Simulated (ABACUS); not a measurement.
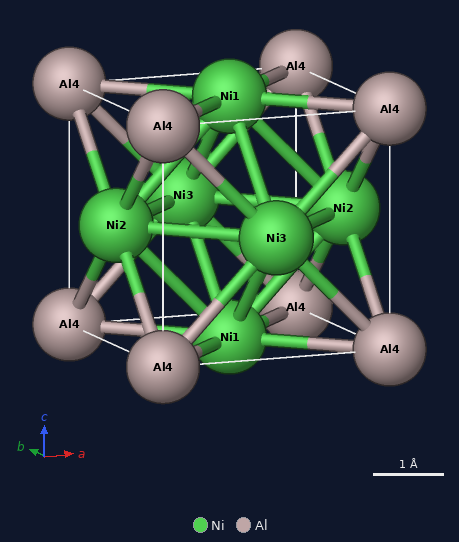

Fig. 1: The structure (ball-and-stick view of the cell of the calculation, seen slightly off an axis; atoms are numbered from 1 in the order of the input). An atom can appear more than once, as a periodic image.

Single-point calculation, with input and output: AlNi₃ (part 1 of 5)

AlNi₃ (Pm-3m, 4 atoms in the cell), computed with Kohn-Sham DFT of a periodic cell, PBEsol, DFT+U, PseudoDojo NC SR 0.4.1 PBEsol standard, spin-polarised (ABACUS 3.10.1).

The structure derives from a Materials Project entry. It belongs to a series of runs on one base structure; here: hubbard_u = 6.

### Input file
```python
"""ABACUS run from a structure file: ASE reads it, the script writes STRU, KPT and INPUT."""
import re
import subprocess
import spglib
from ase import Atoms
from ase.io import read
from ase.units import Bohr

atoms = read("AlNi3.cif")
cell, frac, numbers = spglib.standardize_cell((atoms.cell[:], atoms.get_scaled_positions(), atoms.numbers), to_primitive=True, symprec=1e-4)
atoms = Atoms(numbers=numbers, cell=cell, scaled_positions=frac, pbc=True)  # the primitive cell
atoms = atoms[(-atoms.numbers).argsort(kind="stable")]  # ABACUS lists atoms element by element
pseudo = {'Ni': 'Ni.upf', 'Al': 'Al.upf'}
orbital = {'Ni': 'Ni_confined-atom_7au_3s2p2d1f.orb', 'Al': 'Al_confined-atom_8au_2s2p1d.orb'}
magmoms = [1.0, 1.0, 1.0, 0.0]
kmesh = [4, 4, 4]
params = {
    'suffix': 'AlNi3',
    'calculation': 'scf',
    'basis_type': 'lcao',
    'pseudo_dir': './',
    'orbital_dir': './',
    'symmetry': -1,
    'dft_functional': 'pbesol',
    'ecutwfc': 100,
    'pseudo_rcut': 7,
    'nspin': 2,
    'nbands': 37,
    'ks_solver': 'genelpa',
    'smearing_method': 'fd',
    'smearing_sigma': 0.00367493,
    'scf_thr': 1e-06,
    'scf_nmax': 120,
    'mixing_type': 'broyden',
    'mixing_beta': 0.2,
    'cal_force': 1,
    'cal_stress': 1,
    'dft_plus_u': 1,
    'orbital_corr': '2 -1',
    'hubbard_u': '6 0',
    'mixing_restart': 0.0005,
    'mixing_dmr': 1,
    'out_mul': 1,
    'out_chg': 1,
    'out_pot': 2,
    'out_elf': 1,
}

symbols = atoms.get_chemical_symbols()
elements = list(dict.fromkeys(symbols))
lines = ["ATOMIC_SPECIES"] + [f"{e} {atoms.get_masses()[symbols.index(e)]:.4f} {pseudo[e]}" for e in elements]
if orbital:
    lines += ["", "NUMERICAL_ORBITAL"] + [orbital[e] for e in elements]
lines += ["", "LATTICE_CONSTANT", f"{1 / Bohr:.10f}", "", "LATTICE_VECTORS"]
lines += [" ".join(f"{x:.10f}" for x in v) for v in atoms.cell]
lines += ["", "ATOMIC_POSITIONS", "Direct"]
for e in elements:
    lines += ["", e, "0.0", str(symbols.count(e))]
    for i, p in enumerate(atoms.get_scaled_positions(wrap=False)):
        if symbols[i] == e:
            mag = "" if magmoms is None else " mag " + " ".join(str(x) for x in (magmoms[i] if isinstance(magmoms[i], list) else [magmoms[i]]))
            lines.append(" ".join(f"{x:.10f}" for x in p) + " 1 1 1" + mag)
open("STRU", "w").write("\n".join(lines) + "\n")
open("KPT", "w").write("K_POINTS\n0\nGamma\n%d %d %d 0 0 0\n" % tuple(kmesh))
open("INPUT", "w").write("INPUT_PARAMETERS\n" + "".join(f"{k:<20s}{v}\n" for k, v in params.items()))

done = subprocess.run(['mpirun', '-np', '4', 'abacus'])
if done.returncode:
    raise SystemExit(done.returncode)
log = open("OUT.AlNi3/running_scf.log").read()
print("final energy (eV):", re.findall(r"FINAL_ETOT_IS (\S+)", log))
```

### File AlNi3.cif
```
data_AlNi3
_cell_length_a 3.52305473
_cell_length_b 3.52305473
_cell_length_c 3.52305473
_cell_angle_alpha 90.00000000
_cell_angle_beta 90.00000000
_cell_angle_gamma 90.00000000
_space_group_name_H-M_alt 'Pm-3m'
_space_group_name_Hall '-P 4 2 3'
_space_group_IT_number 221
loop_
_space_group_symop_operation_xyz
'x,y,z'
'-x,-y,-z'
'-y,x,z'
'y,-x,-z'
'-x,-y,z'
'x,y,-z'
'y,-x,z'
'-y,x,-z'
'x,-y,-z'
'-x,y,z'
'-y,-x,-z'
'y,x,z'
'-x,y,-z'
'x,-y,z'
'y,x,-z'
'-y,-x,z'
'z,x,y'
'-z,-x,-y'
'z,-y,x'
'-z,y,-x'
'z,-x,-y'
'-z,x,y'
'z,y,-x'
'-z,-y,x'
'-z,x,-y'
'z,-x,y'
'-z,-y,-x'
'z,y,x'
'-z,-x,y'
'z,x,-y'
'-z,y,x'
'z,-y,-x'
'y,z,x'
'-y,-z,-x'
'x,z,-y'
'-x,-z,y'
'-y,z,-x'
'y,-z,x'
'-x,z,y'
'x,-z,-y'
'-y,-z,x'
'y,z,-x'
'-x,-z,-y'
'x,z,y'
'y,-z,-x'
'-y,z,x'
'x,-z,y'
'-x,z,-y'
loop_
_atom_site_label
_atom_site_type_symbol
_atom_site_symmetry_multiplicity
_atom_site_Wyckoff_symbol
_atom_site_fract_x
_atom_site_fract_y
_atom_site_fract_z
_atom_site_occupancy
Ni1 Ni 3 c 0.5000000000 0.5000000000 0.0000000000 1
Al1 Al 1 a 0.0000000000 0.0000000000 0.0000000000 1
```

### File INPUT
```
INPUT_PARAMETERS
suffix              AlNi3
calculation         scf
basis_type          lcao
pseudo_dir          ./
orbital_dir         ./
symmetry            -1
dft_functional      pbesol
ecutwfc             100
pseudo_rcut         7
nspin               2
nbands              37
ks_solver           genelpa
smearing_method     fd
smearing_sigma      0.00367493
scf_thr             1e-06
scf_nmax            120
mixing_type         broyden
mixing_beta         0.2
cal_force           1
cal_stress          1
dft_plus_u          1
orbital_corr        2 -1
hubbard_u           6 0
mixing_restart      0.0005
mixing_dmr          1
out_mul             1
out_chg             1
out_pot             2
out_elf             1
```

### File STRU
```
ATOMIC_SPECIES
Ni 58.6934 Ni.upf
Al 26.9815 Al.upf

NUMERICAL_ORBITAL
Ni_confined-atom_7au_3s2p2d1f.orb
Al_confined-atom_8au_2s2p1d.orb

LATTICE_CONSTANT
1.8897261258

LATTICE_VECTORS
3.5230547300 0.0000000000 0.0000000000
0.0000000000 3.5230547300 0.0000000000
0.0000000000 0.0000000000 3.5230547300

ATOMIC_POSITIONS
Direct

Ni
0.0
3
0.5000000000 0.5000000000 0.0000000000 1 1 1 mag 1.0
0.0000000000 0.5000000000 0.5000000000 1 1 1 mag 1.0
0.5000000000 0.0000000000 0.5000000000 1 1 1 mag 1.0

Al
0.0
1
0.0000000000 0.0000000000 0.0000000000 1 1 1 mag 0.0
```

### File KPT
```
K_POINTS
0
Gamma
4 4 4 0 0 0
```

Hardware: 4 threads of Intel Xeon @ 2.50GHz (Skylake/Cascade Lake), 32 GiB of memory available, shared host.

Launch command:
```bash
OMP_NUM_THREADS=1 python run_abacus.py > log
```

### Log
```
ABACUS v3.10.1

               Atomic-orbital Based Ab-initio Computation at UStc

 ------------------------------------------------------------------------------------

 READING GENERAL INFORMATION
                           global_out_dir = OUT.AlNi3/
                           global_in_card = INPUT
                               pseudo_dir = ./
                              orbital_dir = ./
                                    DSIZE = 4
                                    GSIZE = 1

 READING UNITCELL INFORMATION
                                    ntype = 2
                  lattice constant (Bohr) = 1.88973
              lattice constant (Angstrom) = 1

 READING ATOM TYPE 1
                               atom label = Ni
                      L=0, number of zeta = 3
                      L=1, number of zeta = 2
                      L=2, number of zeta = 2
                      L=3, number of zeta = 1
             number of atom for this type = 3
               magnetization of element 1 = 1

 READING ATOM TYPE 2
                               atom label = Al
                      L=0, number of zeta = 2
                      L=1, number of zeta = 2
                      L=2, number of zeta = 1
             number of atom for this type = 1
               magnetization of element 2 = 0

                        TOTAL ATOM NUMBER = 4
DIRECT COORDINATES
    atom                   x                   y                   z     mag                  vx                  vy                  vz
taud_Ni1            0.5000000000        0.5000000000        0.0000000000  1.0000        0.0000000000        0.0000000000        0.0000000000
taud_Ni2            0.0000000000        0.5000000000        0.5000000000  1.0000        0.0000000000        0.0000000000        0.0000000000
taud_Ni3            0.5000000000        0.0000000000        0.5000000000  1.0000        0.0000000000        0.0000000000        0.0000000000
taud_Al1            0.0000000000        0.0000000000        0.0000000000  0.0000        0.0000000000        0.0000000000        0.0000000000

                          Volume (Bohr^3) = 295.09
                             Volume (A^3) = 43.7278

 Lattice vectors: (Cartesian coordinate: in unit of a_0)
             +3.52305                  +0                  +0
                   +0            +3.52305                  +0
                   +0                  +0            +3.52305
 Reciprocal vectors: (Cartesian coordinate: in unit of 2 pi/a_0)
            +0.283845                  -0                  +0
                   -0           +0.283845                  -0
                   +0                  -0           +0.283845
 The esolver type has been set to : ksdft_lcao

                PAO radial cut off (Bohr) = 7

 Read in pseudopotential file is Ni.upf
                     pseudopotential type = NC
          exchange-correlation functional = PBESOL
                 nonlocal core correction = 1
                        valence electrons = 18
                                     lmax = 2
                           number of zeta = 4
                     number of projectors = 6
                           L of projector = 0
                           L of projector = 0
                           L of projector = 1
                           L of projector = 1
                           L of projector = 2
                           L of projector = 2
                PAO radial cut off (Bohr) = 7

 Read in pseudopotential file is Al.upf
                     pseudopotential type = NC
          exchange-correlation functional = PBESOL
                 nonlocal core correction = 1
                        valence electrons = 3
                                     lmax = 2
                           number of zeta = 2
                     number of projectors = 6
                           L of projector = 0
                           L of projector = 0
                           L of projector = 1
                           L of projector = 1
                           L of projector = 2
                           L of projector = 2
     initial pseudo atomic orbital number = 34
 The readin total magnetization is 3

 SETUP THE ELECTRONS NUMBER
            electron number of element Ni = 18
      total electron number of element Ni = 54
            electron number of element Al = 3
      total electron number of element Al = 3
            AUTOSET number of electrons:  = 57
                           occupied bands = 29
                                   NLOCAL = 91
                                   NBANDS = 37
                                   NBANDS = 37
                                   NLOCAL = 91

%%%%%%%%%%%%%%%%%%%%%%%%%%%%%%%%%%%%%%%%%%%%%%%%%%%%%%%%%%%%%%%%%%%%%%%%%%%%%%%%%%%%%%%%%%%%%%%%%%%%%%%%%%
 Warning: the number of valence electrons in pseudopotential > 10 for Ni: [Ar] 3d8 4s2
 Pseudopotentials with additional electrons can yield (more) accurate outcomes, but may be less efficient.
 If you're confident that your chosen pseudopotential is appropriate, you can safely ignore this warning.
%%%%%%%%%%%%%%%%%%%%%%%%%%%%%%%%%%%%%%%%%%%%%%%%%%%%%%%%%%%%%%%%%%%%%%%%%%%%%%%%%%%%%%%%%%%%%%%%%%%%%%%%%%

 SETUP THE PLANE WAVE BASIS
 energy cutoff for charge/potential (unit:Ry) = 400
            fft grid for charge/potential = [ 45, 45, 45 ]
                        fft grid division = [ 3, 3, 3 ]
        big fft grid for charge/potential = [ 15, 15, 15 ]
                                     nbxx = 900
                                     nrxx = 24300

 SETUP PLANE WAVES FOR CHARGE/POTENTIAL
                    number of plane waves = 39847
                         number of sticks = 1413

 PARALLEL PW FOR CHARGE/POTENTIAL
     PROC   COLUMNS(POT)             PW
        1            354           9962
        2            354           9962
        3            353           9961
        4            352           9962
 --------------- sum -------------------
        4           1413          39847
                            number of |g| = 370
                                  max |g| = 36.1749
                                  min |g| = 0.0805677

----------- Double Check Mixing Parameters Begin ------------
mixing_type: broyden
mixing_beta: 0.2
mixing_gg0: 1
mixing_gg0_min: 0.1
mixing_beta_mag: 0.8
mixing_gg0_mag: 0
mixing_ndim: 8
----------- Double Check Mixing Parameters End ------------

 SETUP K-POINTS
                                    nspin = 2
                   Input type of k points = Monkhorst-Pack(Gamma)
                                   nkstot = 64
K-POINTS DIRECT COORDINATES
 KPOINTS    DIRECT_X    DIRECT_Y    DIRECT_Z  WEIGHT
       1  0.00000000  0.00000000  0.00000000  0.0156
       2  0.25000000  0.00000000  0.00000000  0.0156
       3  0.50000000  0.00000000  0.00000000  0.0156
       4  0.75000000  0.00000000  0.00000000  0.0156
       5  0.00000000  0.25000000  0.00000000  0.0156
       6  0.25000000  0.25000000  0.00000000  0.0156
       7  0.50000000  0.25000000  0.00000000  0.0156
       8  0.75000000  0.25000000  0.00000000  0.0156
       9  0.00000000  0.50000000  0.00000000  0.0156
      10  0.25000000  0.50000000  0.00000000  0.0156
      11  0.50000000  0.50000000  0.00000000  0.0156
      12  0.75000000  0.50000000  0.00000000  0.0156
      13  0.00000000  0.75000000  0.00000000  0.0156
      14  0.25000000  0.75000000  0.00000000  0.0156
      15  0.50000000  0.75000000  0.00000000  0.0156
      16  0.75000000  0.75000000  0.00000000  0.0156
      17  0.00000000  0.00000000  0.25000000  0.0156
      18  0.25000000  0.00000000  0.25000000  0.0156
      19  0.50000000  0.00000000  0.25000000  0.0156
      20  0.75000000  0.00000000  0.25000000  0.0156
      21  0.00000000  0.25000000  0.25000000  0.0156
      22  0.25000000  0.25000000  0.25000000  0.0156
      23  0.50000000  0.25000000  0.25000000  0.0156
      24  0.75000000  0.25000000  0.25000000  0.0156
      25  0.00000000  0.50000000  0.25000000  0.0156
      26  0.25000000  0.50000000  0.25000000  0.0156
      27  0.50000000  0.50000000  0.25000000  0.0156
      28  0.75000000  0.50000000  0.25000000  0.0156
      29  0.00000000  0.75000000  0.25000000  0.0156
      30  0.25000000  0.75000000  0.25000000  0.0156
[... 34 further k points ...]

           k-point number in this process = 64
       minimum distributed K point number = 64
                             nks(nspin=2) = 128
                          nkstot(nspin=2) = 128

[... K-POINTS CARTESIAN COORDINATES: 128 rows ...]

[... K-POINTS DIRECT COORDINATES: 128 rows ...]

 SETUP PLANE WAVES FOR WAVE FUNCTIONS
     energy cutoff for wavefunc (unit:Ry) = 100
              fft grid for wave functions = [ 45, 45, 45 ]
                    number of plane waves = 7075
                         number of sticks = 437

 PARALLEL PW FOR WAVE FUNCTIONS
     PROC   COLUMNS(POT)             PW
        1            110           1772
        2            109           1767
        3            109           1767
        4            109           1769
 --------------- sum -------------------
        4            437           7075

 SET NONLOCAL PSEUDOPOTENTIAL PROJECTORS
 SET NONLOCAL PSEUDOPOTENTIAL PROJECTORS
 max number of nonlocal projetors among all species is 6

 -------------------------------------------
 SELF-CONSISTENT
 -------------------------------------------

 SETUP SEARCHING RADIUS FOR PROGRAM TO SEARCH ADJACENT ATOMS
                  longest orb rcut (Bohr) = 8
   longest nonlocal projector rcut (Bohr) = 1.78
                     search radius (Bohr) = 19.6
              searching radius is (Bohr)) = 19.6
         searching radius unit is (Bohr)) = 1.89
                         PeriodicBoundary = 1
                        Radius(unit:lat0) = 10.4
                                   glayer = [ 4, 4, 4 ]
                             glayer_minus = [ 3, 3, 3 ]

Find the coordinate range of the input atom(unit:lat0).
                                  min_tau = [ -10.6, -10.6, -10.6 ]
                                  max_tau = [ 12.3, 12.3, 12.3 ]
                                BoxNumber = [ 7, 7, 7 ]

 SETUP EXTENDED REAL SPACE GRID FOR GRID INTEGRATION
                          real space grid = [ 45, 45, 45 ]
                 big cell numbers in grid = [ 15, 15, 15 ]
             meshcell numbers in big cell = [ 3, 3, 3 ]
                        extended fft grid = [ 19, 19, 19 ]
                dimension of extened grid = [ 54, 54, 54 ]
                            UnitCellTotal = 125
              Atom number in sub-FFT-grid = 4
    Local orbitals number in sub-FFT-grid = 91
                                ParaV.nnr = 141720
                                 init_chg = atomic
```

The PBEsol+U single point behind this (4 atoms in its input) took 92 s of wall time on 4 MPI ranks of Intel Xeon Platinum 8259CL (Skylake/Cascade Lake). The machine was shared, so the time is rough.
